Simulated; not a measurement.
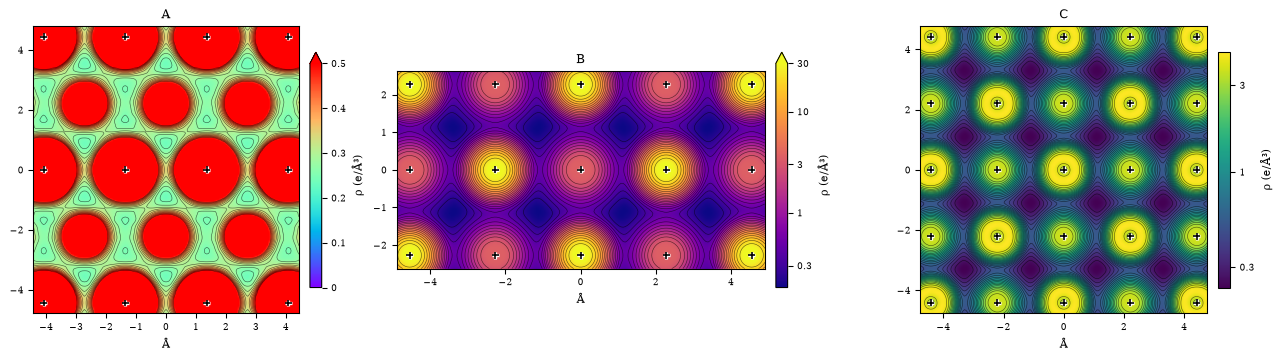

The valence charge density (pseudo) of 3 systems, each on a plane through atoms (crosses mark nuclei in the plane).

All numbers below come from an electronic-structure code, DFT PBE, scalar-relativistic, plane waves, PAW.

System 1: TaN, the (100) plane of the conventional cell. Space group Fm-3m.

System 2: HfN, the (100) plane of the conventional cell. Space group Fm-3m; a cell that goes back to a database of computed crystals (as listed there, or changed since), not necessarily the ambient phase; computed without spin polarisation.

```cif
data_structure
_symmetry_space_group_name_H-M 'P 1'
_symmetry_Int_Tables_number 1
_cell_length_a 4.5478
_cell_length_b 4.5478
_cell_length_c 4.5478
_cell_angle_alpha 90.000
_cell_angle_beta 90.000
_cell_angle_gamma 90.000
_cell_volume 94.06
loop_
_atom_site_label
_atom_site_type_symbol
_atom_site_fract_x
_atom_site_fract_y
_atom_site_fract_z
_atom_site_occupancy
Hf1 Hf 0.00000 0.00000 0.00000 1
Hf2 Hf 0.50000 0.50000 0.00000 1
Hf3 Hf 0.50000 0.00000 0.50000 1
Hf4 Hf 0.00000 0.50000 0.50000 1
N1 N 0.50000 0.00000 0.00000 1
N2 N 0.00000 0.50000 0.00000 1
N3 N 0.00000 0.00000 0.50000 1
N4 N 0.50000 0.50000 0.50000 1
```

System 3: Rh, the (100) plane of the conventional cell. Space group P6₃/mmc; a cell that goes back to a database of computed crystals (as listed there, or changed since), not necessarily the ambient phase; computed pressure about −3 GPa in this cell; computed without spin polarisation.

```cif
data_structure
_symmetry_space_group_name_H-M 'P 1'
_symmetry_Int_Tables_number 1
_cell_length_a 2.7219
_cell_length_b 2.7219
_cell_length_c 8.8777
_cell_angle_alpha 90.000
_cell_angle_beta 90.000
_cell_angle_gamma 120.000
_cell_volume 56.96
loop_
_atom_site_label
_atom_site_type_symbol
_atom_site_fract_x
_atom_site_fract_y
_atom_site_fract_z
_atom_site_occupancy
Rh1 Rh 0.00000 0.00000 0.00000 1
Rh2 Rh 0.33333 0.66667 0.25000 1
Rh3 Rh 0.00000 0.00000 0.50000 1
Rh4 Rh 0.66667 0.33333 0.75000 1
```

**Match each panel to its system.**

Panel A is system 3, Rh: the plane holds Rh. Rh–Rh (2.72 Å): ρ is about 0.34 e/Å³ halfway. Panel B is system 2, HfN: the plane holds Hf and N. Hf–N (2.27 Å): ρ is about 0.49 e/Å³ halfway. Panel C is system 1, TaN: the plane holds Ta and N. Ta–N (2.21 Å): the density is about 0.53 e/Å³ at the midpoint.

Timing: 3 timed runs behind this (inputs of 2 to 4 atoms) took 14 to 61 s of wall time each, on 1 to 2 threads of Arm Neoverse V1 or Intel Xeon Platinum 8488C (Sapphire Rapids). Launch command of the longest: `dft run input.yaml --threads 1 --pin off --max-ram 2560MiB --backend cpu --events-out ev --progress --plain --runs-dir out`. The hosts were shared with other jobs. The program was a development build.
